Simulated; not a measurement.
## Run report: In35BiP36, geometry relaxation (part 3 of 3)

The same run, continued: In35BiP36 (defect cell, 72 atoms in the cell); DFT PBE, scalar-relativistic, plane waves, PAW, no spin polarisation; cutoff 420 eV, 1×1×1 k-mesh, Gaussian smearing of 0.01 eV. The structure derives from a Materials Project entry. It belongs to a series of runs on one base structure; here: Bi on a In site (b), charge +0, atoms relaxed at the host's cell.

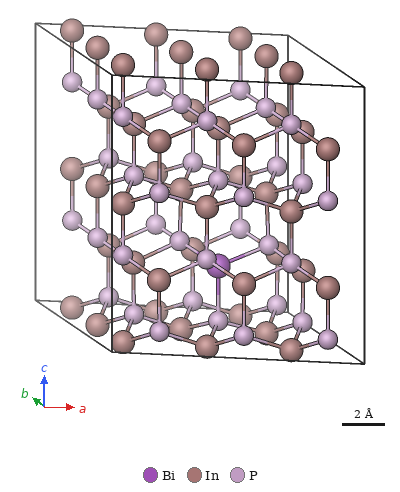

Figure 1. The geometry at step 3 of the log (ball-and-stick view of the cell of the calculation, seen slightly off an axis).

## Trajectory as extended XYZ (Å, eV, eV/Å), 3 of the 5 frames kept, from step=1 to step=5
```
72
Lattice="6.3094 -10.9282 0.0000 -12.6188 0.0000 0.0000 0.0000 0.0000 -13.8101" Properties=species:S:1:pos:R:3:forces:R:3 step=1 energy=-235534.31862
Bi   -2.1031   -6.0712   -3.4514    0.0000   0.0000  -0.0666
In   -2.1031   -6.0712  -10.3564    0.0000   0.0000  -0.0069
In   -4.2063   -2.4285   -3.4514   -0.0699   0.1700   0.0617
In   -4.2063   -2.4285  -10.3564    0.0120   0.0172   0.0444
In    0.0000   -9.7140   -3.4514    0.1122  -0.1455   0.0617
In    0.0000   -9.7140  -10.3564    0.0209   0.0018   0.0444
In    2.1031   -6.0712   -3.4514    0.1821  -0.0244   0.0617
In    2.1031   -6.0712  -10.3564    0.0089  -0.0190   0.0444
In    0.0000   -2.4285   -3.4514    0.0699   0.1700   0.0617
In    0.0000   -2.4285  -10.3564   -0.0120   0.0172   0.0444
In    4.2063   -9.7140   -3.4514    0.0000   0.0000   0.1044
In    4.2063   -9.7140  -10.3564    0.0000   0.0000   0.0429
In   -6.3094   -6.0712   -3.4514   -0.1821  -0.0244   0.0617
In   -6.3094   -6.0712  -10.3564   -0.0089  -0.0190   0.0444
In   -8.4126   -2.4285   -3.4514    0.0000   0.0000   0.0281
In   -8.4126   -2.4285  -10.3564    0.0000   0.0000   0.0769
In   -4.2063   -9.7140   -3.4514   -0.1122  -0.1455   0.0617
In   -4.2063   -9.7140  -10.3564   -0.0209   0.0018   0.0444
In   -4.2063   -4.8570   -6.9039   -0.0656   0.0379  -0.1168
In   -4.2063   -4.8570  -13.8089   -0.1889   0.1091   0.1554
In   -6.3094   -1.2142   -6.9039   -0.0313  -0.0181   0.1120
In   -6.3094   -1.2142  -13.8089   -0.0486  -0.0281   0.1128
In   -2.1031   -8.4997   -6.9039    0.0000  -0.0758  -0.1168
In   -2.1031   -8.4997  -13.8089    0.0000  -0.2182   0.1554
In    0.0000   -4.8570   -6.9039    0.0656   0.0379  -0.1168
In    0.0000   -4.8570  -13.8089    0.1889   0.1091   0.1554
In   -2.1031   -1.2142   -6.9039    0.0000   0.0109   0.0478
In   -2.1031   -1.2142  -13.8089    0.0000   0.0171   0.1069
In    2.1031   -8.4997   -6.9039    0.0094  -0.0054   0.0478
In    2.1031   -8.4997  -13.8089    0.0148  -0.0085   0.1069
In   -8.4126   -4.8570   -6.9039    0.0000   0.0362   0.1120
In   -8.4126   -4.8570  -13.8089    0.0000   0.0561   0.1128
In  -10.5157   -1.2142   -6.9039    0.0313  -0.0181   0.1120
In  -10.5157   -1.2142  -13.8089    0.0486  -0.0281   0.1128
In   -6.3094   -8.4997   -6.9039   -0.0094  -0.0054   0.0478
In   -6.3094   -8.4997  -13.8089   -0.0148  -0.0085   0.1069
P    -2.1031   -6.0712   -0.8643    0.0000   0.0000   1.0004
P    -2.1031   -6.0712   -7.7693    0.0000   0.0000   0.0206
P    -4.2063   -2.4285   -0.8643    0.0328  -0.0519  -0.0965
P    -4.2063   -2.4285   -7.7693    0.0120  -0.0401  -0.0300
P     0.0000   -9.7140   -0.8643   -0.0285   0.0543  -0.0965
P     0.0000   -9.7140   -7.7693   -0.0287   0.0305  -0.0300
P     2.1031   -6.0712   -0.8643   -0.0613  -0.0024  -0.0965
P     2.1031   -6.0712   -7.7693   -0.0407   0.0096  -0.0300
P     0.0000   -2.4285   -0.8643   -0.0328  -0.0519  -0.0965
P     0.0000   -2.4285   -7.7693   -0.0120  -0.0401  -0.0300
P     4.2063   -9.7140   -0.8643    0.0000   0.0000  -0.0917
P     4.2063   -9.7140   -7.7693    0.0000   0.0000  -0.0572
P    -6.3094   -6.0712   -0.8643    0.0613  -0.0024  -0.0965
P    -6.3094   -6.0712   -7.7693    0.0407   0.0096  -0.0300
P    -8.4126   -2.4285   -0.8643    0.0000   0.0000  -0.0752
P    -8.4126   -2.4285   -7.7693    0.0000   0.0000  -0.1012
P    -4.2063   -9.7140   -0.8643    0.0285   0.0543  -0.0965
P    -4.2063   -9.7140   -7.7693    0.0287   0.0305  -0.0300
P    -4.2063   -4.8570   -4.3168   -0.9623   0.5556  -0.3057
P    -4.2063   -4.8570  -11.2219    0.0472  -0.0273  -0.0839
P    -6.3094   -1.2142   -4.3168   -0.0237  -0.0137  -0.0696
P    -6.3094   -1.2142  -11.2219    0.0093   0.0054  -0.0746
P    -2.1031   -8.4997   -4.3168    0.0000  -1.1111  -0.3057
P    -2.1031   -8.4997  -11.2219    0.0000   0.0545  -0.0839
P     0.0000   -4.8570   -4.3168    0.9623   0.5556  -0.3057
P     0.0000   -4.8570  -11.2219   -0.0472  -0.0273  -0.0839
P    -2.1031   -1.2142   -4.3168    0.0000  -0.0559  -0.0651
P    -2.1031   -1.2142  -11.2219    0.0000  -0.0061  -0.0697
P     2.1031   -8.4997   -4.3168   -0.0485   0.0280  -0.0651
P     2.1031   -8.4997  -11.2219   -0.0053   0.0031  -0.0697
P    -8.4126   -4.8570   -4.3168    0.0000   0.0274  -0.0696
P    -8.4126   -4.8570  -11.2219    0.0000  -0.0108  -0.0746
P   -10.5157   -1.2142   -4.3168    0.0237  -0.0137  -0.0696
P   -10.5157   -1.2142  -11.2219   -0.0093   0.0054  -0.0746
P    -6.3094   -8.4997   -4.3168    0.0485   0.0280  -0.0651
P    -6.3094   -8.4997  -11.2219    0.0053   0.0031  -0.0697
72
Lattice="6.3094 -10.9282 0.0000 -12.6188 0.0000 0.0000 0.0000 0.0000 -13.8101" Properties=species:S:1:pos:R:3:forces:R:3 step=3 energy=-235534.68968
Bi   -2.1031   -6.0712   -3.4778    0.0000   0.0000  -0.0082
In   -2.1031   -6.0712  -10.3471    0.0000   0.0000   0.0031
In   -4.2254   -2.3861   -3.4438   -0.0091  -0.0268  -0.0064
In   -4.2057   -2.4218  -10.3539   -0.0038  -0.0045   0.0102
In    0.0272   -9.7518   -3.4438   -0.0278   0.0055  -0.0064
In    0.0060   -9.7169  -10.3539   -0.0058  -0.0011   0.0102
In    2.1494   -6.0759   -3.4438   -0.0187   0.0213  -0.0064
In    2.1086   -6.0750  -10.3539   -0.0020   0.0056   0.0102
In    0.0191   -2.3861   -3.4438    0.0091  -0.0268  -0.0064
In   -0.0005   -2.4218  -10.3539    0.0038  -0.0045   0.0102
In    4.2063   -9.7140   -3.4487    0.0000   0.0000  -0.0070
In    4.2063   -9.7140  -10.3555    0.0000   0.0000   0.0042
In   -6.3557   -6.0759   -3.4438    0.0187   0.0213  -0.0064
In   -6.3149   -6.0750  -10.3539    0.0020   0.0056   0.0102
In   -8.4126   -2.4285   -3.4410    0.0000   0.0000   0.0230
In   -8.4126   -2.4285  -10.3572    0.0000   0.0000   0.0049
In   -4.2335   -9.7518   -3.4438    0.0278   0.0055  -0.0064
In   -4.2123   -9.7169  -10.3539    0.0058  -0.0011   0.0102
In   -4.2278   -4.8446   -6.9292   -0.0025   0.0015   0.0253
In   -4.2371   -4.8392  -13.7812    0.0239  -0.0138  -0.0124
In   -6.3146   -1.2172   -6.9023    0.0028   0.0016   0.0009
In   -6.3117   -1.2155  -13.7993    0.0088   0.0051   0.0003
In   -2.1031   -8.5246   -6.9292    0.0000  -0.0029   0.0253
In   -2.1031   -8.5353  -13.7812    0.0000   0.0276  -0.0124
In    0.0215   -4.8446   -6.9292    0.0025   0.0015   0.0253
In    0.0308   -4.8392  -13.7812   -0.0239  -0.0138  -0.0124
In   -2.1031   -1.2109   -6.9015    0.0000  -0.0023   0.0129
In   -2.1031   -1.2106  -13.7996    0.0000   0.0024   0.0035
In    2.1061   -8.5014   -6.9015   -0.0020   0.0011   0.0129
In    2.1063   -8.5016  -13.7996    0.0021  -0.0012   0.0035
In   -8.4126   -4.8510   -6.9023    0.0000  -0.0033   0.0009
In   -8.4126   -4.8544  -13.7993    0.0000  -0.0102   0.0003
In  -10.5105   -1.2172   -6.9023   -0.0028   0.0016   0.0009
In  -10.5134   -1.2155  -13.7993   -0.0088   0.0051   0.0003
In   -6.3123   -8.5014   -6.9015    0.0020   0.0011   0.0129
In   -6.3126   -8.5016  -13.7996   -0.0021  -0.0012   0.0035
P    -2.1031   -6.0712   -0.7508    0.0000   0.0000   0.0535
P    -2.1031   -6.0712   -7.7546    0.0000   0.0000   0.0209
P    -4.2057   -2.4238   -0.8683   -0.0050   0.0064  -0.0013
P    -4.2063   -2.4188   -7.7783    0.0017   0.0034  -0.0184
P     0.0044   -9.7158   -0.8683    0.0030  -0.0076  -0.0013
P     0.0084   -9.7188   -7.7783    0.0038  -0.0003  -0.0184
P     2.1069   -6.0741   -0.8683    0.0081   0.0011  -0.0013
P     2.1115   -6.0761   -7.7783    0.0021  -0.0032  -0.0184
P    -0.0006   -2.4238   -0.8683    0.0050   0.0064  -0.0013
P     0.0000   -2.4188   -7.7783   -0.0017   0.0034  -0.0184
P     4.2063   -9.7140   -0.8728    0.0000   0.0000  -0.0012
P     4.2063   -9.7140   -7.7767    0.0000   0.0000  -0.0017
P    -6.3132   -6.0741   -0.8683   -0.0081   0.0011  -0.0013
P    -6.3178   -6.0761   -7.7783   -0.0021  -0.0032  -0.0184
P    -8.4126   -2.4285   -0.8658    0.0000   0.0000  -0.0104
P    -8.4126   -2.4285   -7.7835    0.0000   0.0000  -0.0060
P    -4.2106   -9.7158   -0.8683   -0.0030  -0.0076  -0.0013
P    -4.2147   -9.7188   -7.7783   -0.0038  -0.0003  -0.0184
P    -4.3298   -4.7856   -4.3496   -0.0617   0.0356  -0.0143
P    -4.2080   -4.8560  -11.2098   -0.0059   0.0034   0.0118
P    -6.3239   -1.2226   -4.3314    0.0140   0.0081   0.0026
P    -6.3100   -1.2146  -11.2271    0.0004   0.0002  -0.0066
P    -2.1031   -8.6424   -4.3496    0.0000  -0.0712  -0.0143
P    -2.1031   -8.5017  -11.2098    0.0000  -0.0068   0.0118
P     0.1236   -4.7856   -4.3496    0.0617   0.0356  -0.0143
P     0.0017   -4.8560  -11.2098    0.0059   0.0034   0.0118
P    -2.1031   -1.2143   -4.3217    0.0000   0.0029  -0.0069
P    -2.1031   -1.2122  -11.2269    0.0000   0.0005  -0.0104
P     2.1031   -8.4997   -4.3217    0.0025  -0.0014  -0.0069
P     2.1049   -8.5007  -11.2269    0.0004  -0.0002  -0.0104
P    -8.4126   -4.8402   -4.3314    0.0000  -0.0162   0.0026
P    -8.4126   -4.8563  -11.2271    0.0000  -0.0005  -0.0066
P   -10.5012   -1.2226   -4.3314   -0.0140   0.0081   0.0026
P   -10.5151   -1.2146  -11.2271   -0.0004   0.0002  -0.0066
P    -6.3093   -8.4997   -4.3217   -0.0025  -0.0014  -0.0069
P    -6.3112   -8.5007  -11.2269   -0.0004  -0.0002  -0.0104
72
Lattice="6.3094 -10.9282 0.0000 -12.6188 0.0000 0.0000 0.0000 0.0000 -13.8101" Properties=species:S:1:pos:R:3:forces:R:3 step=5 energy=-235534.69210
Bi   -2.1031   -6.0712   -3.4891    0.0000   0.0000   0.0018
In   -2.1031   -6.0712  -10.3348    0.0000   0.0000   0.0095
In   -4.2271   -2.3871   -3.4428   -0.0043  -0.0008   0.0003
In   -4.2061   -2.4223  -10.3548    0.0003   0.0002  -0.0007
In    0.0254   -9.7527   -3.4428   -0.0028  -0.0033   0.0003
In    0.0055   -9.7169  -10.3548    0.0003   0.0001  -0.0007
In    2.1494   -6.0739   -3.4428    0.0015   0.0041   0.0003
In    2.1084   -6.0745  -10.3548    0.0000  -0.0003  -0.0007
In    0.0208   -2.3871   -3.4428    0.0043  -0.0008   0.0003
In   -0.0002   -2.4223  -10.3548   -0.0003   0.0002  -0.0007
In    4.2063   -9.7140   -3.4529    0.0000   0.0000  -0.0039
In    4.2063   -9.7140  -10.3546    0.0000   0.0000   0.0018
In   -6.3557   -6.0739   -3.4428   -0.0015   0.0041   0.0003
In   -6.3147   -6.0745  -10.3548    0.0000  -0.0003  -0.0007
In   -8.4126   -2.4285   -3.4384    0.0000   0.0000   0.0019
In   -8.4126   -2.4285  -10.3572    0.0000   0.0000   0.0020
In   -4.2317   -9.7527   -3.4428    0.0028  -0.0033   0.0003
In   -4.2117   -9.7169  -10.3548   -0.0003   0.0001  -0.0007
In   -4.2319   -4.8422   -6.9254   -0.0021   0.0012   0.0016
In   -4.2330   -4.8416  -13.7812    0.0034  -0.0020  -0.0013
In   -6.3135   -1.2166   -6.9030   -0.0006  -0.0003  -0.0013
In   -6.3105   -1.2149  -13.8002    0.0012   0.0007   0.0012
In   -2.1031   -8.5293   -6.9254    0.0000  -0.0025   0.0016
In   -2.1031   -8.5306  -13.7812    0.0000   0.0039  -0.0013
In    0.0256   -4.8422   -6.9254    0.0021   0.0012   0.0016
In    0.0267   -4.8416  -13.7812   -0.0034  -0.0020  -0.0013
In   -2.1031   -1.2115   -6.8996    0.0000  -0.0013   0.0001
In   -2.1031   -1.2095  -13.8011    0.0000   0.0011   0.0014
In    2.1055   -8.5011   -6.8996   -0.0011   0.0006   0.0001
In    2.1073   -8.5021  -13.8011    0.0010  -0.0006   0.0014
In   -8.4126   -4.8523   -6.9030    0.0000   0.0006  -0.0013
In   -8.4126   -4.8557  -13.8002    0.0000  -0.0014   0.0012
In  -10.5116   -1.2166   -6.9030    0.0006  -0.0003  -0.0013
In  -10.5146   -1.2149  -13.8002   -0.0012   0.0007   0.0012
In   -6.3118   -8.5011   -6.8996    0.0011   0.0006   0.0001
In   -6.3135   -8.5021  -13.8011   -0.0010  -0.0006   0.0014
P    -2.1031   -6.0712   -0.7540    0.0000   0.0000  -0.0030
P    -2.1031   -6.0712   -7.7392    0.0000   0.0000  -0.0067
P    -4.2056   -2.4245   -0.8677   -0.0013   0.0017   0.0004
P    -4.2057   -2.4182   -7.7812   -0.0001   0.0022  -0.0014
P     0.0038   -9.7154   -0.8677    0.0008  -0.0019   0.0004
P     0.0092   -9.7186   -7.7812    0.0018  -0.0012  -0.0014
P     2.1062   -6.0739   -0.8677    0.0021   0.0003   0.0004
P     2.1117   -6.0769   -7.7812    0.0019  -0.0010  -0.0014
P    -0.0007   -2.4245   -0.8677    0.0013   0.0017   0.0004
P    -0.0006   -2.4182   -7.7812    0.0001   0.0022  -0.0014
P     4.2063   -9.7140   -0.8766    0.0000   0.0000   0.0004
P     4.2063   -9.7140   -7.7751    0.0000   0.0000   0.0000
P    -6.3125   -6.0739   -0.8677   -0.0021   0.0003   0.0004
P    -6.3180   -6.0769   -7.7812   -0.0019  -0.0010  -0.0014
P    -8.4126   -2.4285   -0.8651    0.0000   0.0000  -0.0027
P    -8.4126   -2.4285   -7.7837    0.0000   0.0000   0.0008
P    -4.2101   -9.7154   -0.8677   -0.0008  -0.0019   0.0004
P    -4.2155   -9.7186   -7.7812   -0.0018  -0.0012  -0.0014
P    -4.3406   -4.7794   -4.3506   -0.0028   0.0016   0.0003
P    -4.2059   -4.8572  -11.2074   -0.0036   0.0021   0.0021
P    -6.3233   -1.2223   -4.3313    0.0052   0.0030   0.0015
P    -6.3102   -1.2147  -11.2285   -0.0002  -0.0001  -0.0015
P    -2.1031   -8.6549   -4.3506    0.0000  -0.0033   0.0003
P    -2.1031   -8.4993  -11.2074    0.0000  -0.0041   0.0021
P     0.1344   -4.7794   -4.3506    0.0028   0.0016   0.0003
P    -0.0004   -4.8572  -11.2074    0.0036   0.0021   0.0021
P    -2.1031   -1.2167   -4.3213    0.0000   0.0042  -0.0007
P    -2.1031   -1.2120  -11.2289    0.0000   0.0002  -0.0011
P     2.1010   -8.4985   -4.3213    0.0036  -0.0021  -0.0007
P     2.1051   -8.5009  -11.2289    0.0002  -0.0001  -0.0011
P    -8.4126   -4.8409   -4.3313    0.0000  -0.0060   0.0015
P    -8.4126   -4.8561  -11.2285    0.0000   0.0002  -0.0015
P   -10.5018   -1.2223   -4.3313   -0.0052   0.0030   0.0015
P   -10.5149   -1.2147  -11.2285    0.0002  -0.0001  -0.0015
P    -6.3072   -8.4985   -4.3213   -0.0036  -0.0021  -0.0007
P    -6.3114   -8.5009  -11.2289   -0.0002  -0.0001  -0.0011
```

## Key numbers

| quantity | value |
| --- | --- |
| outcome | converged |
| electrons treated | 650 |
| free energy | −235534.6921 eV |
| Fermi energy | 6.854 eV |
| gap on the k-point mesh | 0.62 eV |
| final volume | 1904.43 Å³ |
| largest force (length of the vector) at the end | 0.010 eV/Å |
| hardware | 4 threads of Arm Neoverse N1, 98 GiB of memory available, shared host |
| wall time | 3.2 min (CPU time 12 min) |
| peak memory | 2.5 GiB |

## Notes

Spin–orbit coupling is left out, which matters for Bi.
